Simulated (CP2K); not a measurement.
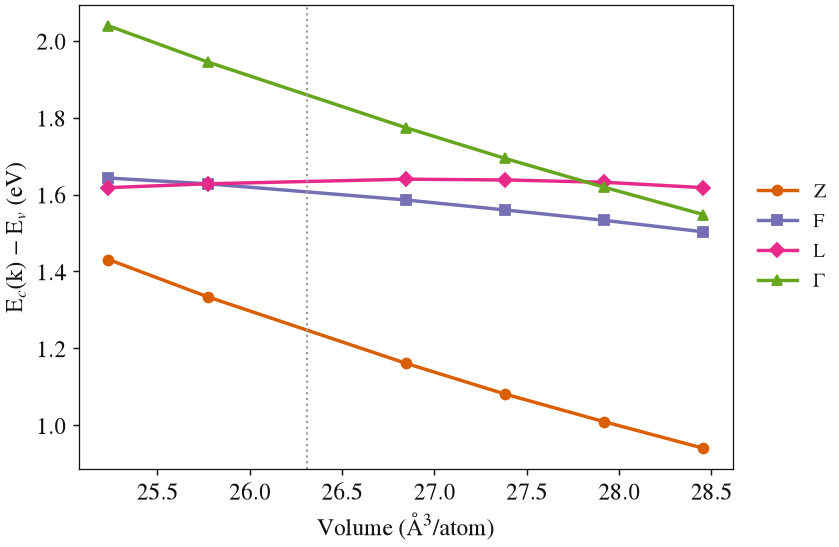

Lowest conduction level at each named k point, counted from the valence-band top at Z. In reduced coordinates of the cell that was run, Z is (0.5, 0.5, 0.5), F is (0.5, 0.5, 0) and L is (0.5, 0, 0). One run is left out (dotted line).

System: GaSe, space group R3m, 4 atoms in the primitive cell. The cell is scaled at fixed shape and fractional positions. At 26.85 Å³/atom, a = 3.774 Å, c = 26.114 Å (hexagonal axes). Level of theory: PBEsol, POTENTIAL_UZH Se GTH-PBE-q6, Ga GTH-PBE-q13; TZVP-MOLOPT-PBE-GTH basis, no spin polarisation, no spin-orbit coupling, 8×8×8 k mesh, Fermi-Dirac smearing of 0.05 eV; code CP2K 2026.2.

```csv
volume,Z (eV),F (eV),L (eV),Γ (eV)
25.23 Å³/atom,1.43,1.64,1.62,2.04
25.77 Å³/atom,1.33,1.63,1.63,1.95
26.85 Å³/atom,1.16,1.59,1.64,1.77
27.38 Å³/atom,1.08,1.56,1.64,1.69
27.92 Å³/atom,1.01,1.53,1.63,1.62
28.46 Å³/atom,0.94,1.50,1.62,1.55
```

Estimate the values at 26.31 Å³/atom.

Answer. Fits through the other points against the logarithm of the volume give 1.25 eV at Z (a straight line), 1.60 eV at F (a straight line), 1.64 eV at L (a parabola) and 1.86 eV at Γ (a straight line). The run itself gives 1.24, 1.61, 1.64 and 1.86 eV, within 0.01 eV of the estimates.

The potentials were made for another functional. The basis of atomic orbitals isn't converged, which shifts gaps and empty levels. Spin-orbit coupling is left out, which matters for Se. LDA, GGA and most meta-GGA functionals understate gaps. Most measured crystals of this composition in the Crystallography Open Database have another space group (No. 187).

Timing: 7 timed runs behind this (PBEsol single point; inputs of 4 atoms) took 78 s to 2.2 min of wall time each (median 96 s), on 4 MPI ranks of Intel Xeon Platinum 8375C (Ice Lake). Launch command of the longest: `OMP_NUM_THREADS=1 mpirun -n 4 cp2k.psmp -i gase_eos.inp -o gase_eos.out`. The hosts were shared with other jobs, which can slow a run.
